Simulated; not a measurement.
Consider HgS.

```
CELL_PARAMETERS angstrom
5.61849 0.00000 0.00000
0.00000 5.61849 0.00000
0.00000 0.00000 5.61849
ATOMIC_POSITIONS crystal
Hg 0.00000 0.00000 0.00000
Hg 0.50000 0.50000 0.00000
Hg 0.50000 0.00000 0.50000
Hg 0.00000 0.50000 0.50000
S 0.50000 0.00000 0.00000
S 0.00000 0.50000 0.00000
S 0.00000 0.00000 0.50000
S 0.50000 0.50000 0.50000
```

Space group Fm-3m; a structure from a database of computed crystals, not necessarily the ambient phase; computed pressure about −8 GPa in this cell.

The calculation used Kohn-Sham DFT of a periodic cell, LDA, built-in PAW.

Question: What will maps of the valence pseudo-density and electron localisation function show?

Answer: Hg–S (2.81 Å): ρ is about 0.28 e/Å³ halfway; the ELF peaks at about 0.85 in the valence shell of S, 0.8 Å from its nucleus, and drops to about 0.20 between the two atoms.

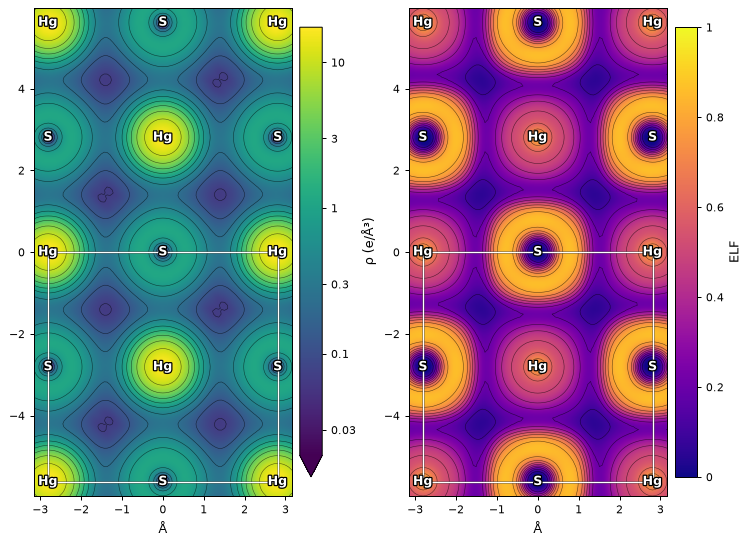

Computed valence pseudo-density and electron localisation function on the (001) plane of the conventional cell, in this order. 

The LDA single point behind this (2 atoms in its input) took 0.55 s (wall time) on 2 threads of Intel Xeon Platinum 8581C (Emerald Rapids), with a peak memory of 0.37 GiB. The host was shared, and the program was a development build.
